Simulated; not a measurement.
Take the following structure.

```cif
data_structure
_symmetry_space_group_name_H-M 'P 1'
_symmetry_Int_Tables_number 1
_cell_length_a 3.8859
_cell_length_b 3.8859
_cell_length_c 20.9259
_cell_angle_alpha 90.000
_cell_angle_beta 90.000
_cell_angle_gamma 120.000
_cell_volume 273.65
loop_
_atom_site_label
_atom_site_type_symbol
_atom_site_fract_x
_atom_site_fract_y
_atom_site_fract_z
_atom_site_occupancy
Al1 Al 0.00000 0.00000 0.00024 1
Ga1 Ga 0.33333 0.66667 0.16654 1
As1 As 0.66667 0.33333 0.20849 1
As2 As 0.33333 0.66667 0.04140 1
Al2 Al 0.66667 0.33333 0.33357 1
Ga2 Ga 0.00000 0.00000 0.49987 1
As3 As 0.33333 0.66667 0.54182 1
As4 As 0.00000 0.00000 0.37473 1
Al3 Al 0.33333 0.66667 0.66691 1
Ga3 Ga 0.66667 0.33333 0.83320 1
As5 As 0.00000 0.00000 0.87516 1
As6 As 0.66667 0.33333 0.70806 1
```

Work out the structure from the coordinates.

Answer. The material is AlGaAs2. The symmetry is that of R3m (No. 160), on a rhombohedral (trigonal R) lattice. The cell has 12 atoms, namely 3 Al, 3 Ga, 6 As. The coordination shell of Al holds four As in a distorted tetrahedral arrangement at 2.40 to 2.62 Å. About every Ga there are four As in a distorted tetrahedral arrangement at 2.41 to 2.62 Å. As takes two kinds of site: 3a with three Ga and one Al in a distorted tetrahedral arrangement (2.41 Å to Ga, 2.62 Å to Al); 3a with three Al and one Ga in a distorted tetrahedral arrangement (2.40 Å to Al, 2.62 Å to Ga). The bonds build a three-dimensional framework.

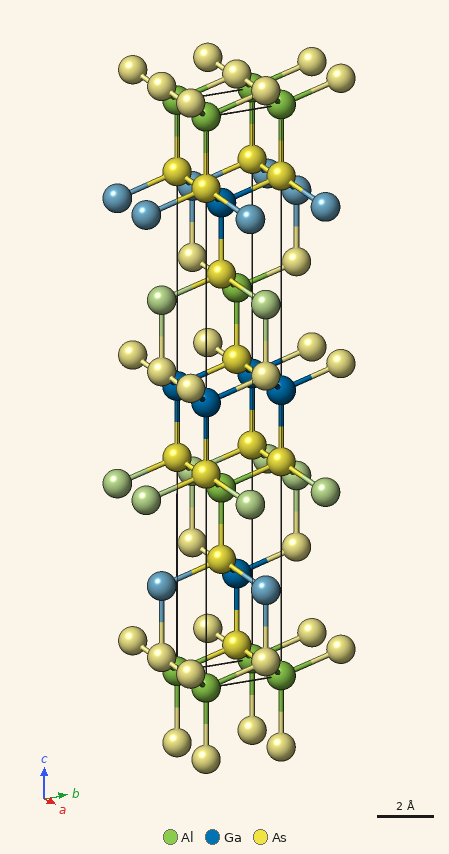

We look at a ball-and-stick model of the crystal slightly off an axis. The wireframe shows the conventional unit cell. Outside the box, the atoms bonded to those within are drawn, in fainter colours.

The initial geometry was a structure listed in the Materials Project. The cell was then strained or its atoms displaced on purpose. It went into a calculation with the program.

Cost: a run of the r2SCAN single point behind this (4 atoms in its input) needed 41 s (wall time) on one thread of Intel Xeon 6975P-C (Granite Rapids), with a peak memory of 0.87 GiB. The command was `dft run input.yaml --threads 1 --pin off --max-ram 2560MiB --backend cpu --events-out ev --progress --plain --runs-dir out`. The host was shared, so the time is rough. The program was a development build.
